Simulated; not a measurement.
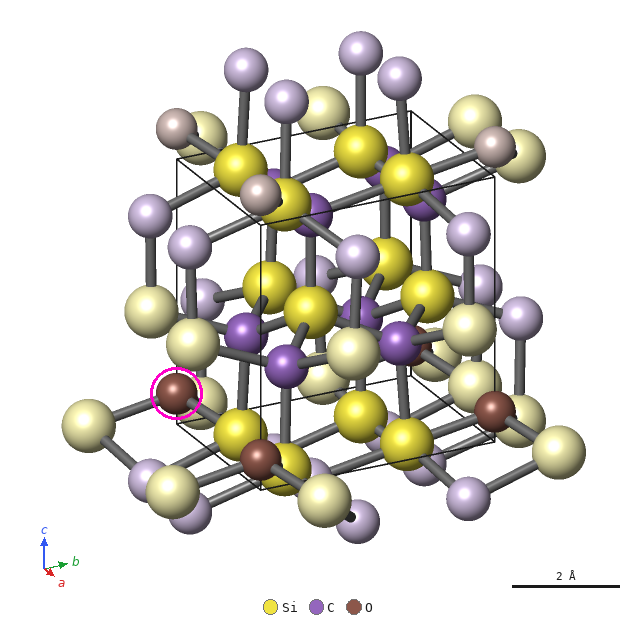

Shown here is a ball-and-stick view of the crystal, taken slightly off an axis. The parallelepiped is the conventional unit cell. The first bonded neighbours in the surrounding cells are also shown, in fainter colours.

Lattice: a = 6.18 Å, b = 6.18 Å, c = 5.07 Å, α = 90.00°, β = 90.00°, γ = 120.00°.

The composition is Si8C8O.

### Space group?

P3m1 (No. 156).

### Identify the circled atom and its coordination.

It is the only oxygen atom in the cell, bonded to three Si in a trigonal pyramidal arrangement at about 1.8 Å.

### Which atoms are bonded to C?

Each C has four Si in a distorted tetrahedral arrangement at about 1.8 to 2.0 Å.

### In how many dimensions do the bonds extend?

The bonds build a three-dimensional framework.

Provenance: a structure listed in the Materials Project, repeated into a supercell with a point defect put in. The atoms were relaxed in a fixed cell with the program, DFT PBE, scalar-relativistic, plane waves, PAW.

Cost: the PBE relaxation behind this (17 atoms in its input) took 11 s on 4 threads of Arm Neoverse V1, with a peak memory of 0.52 GiB. The host was shared, so the time is rough. The program was a development build.
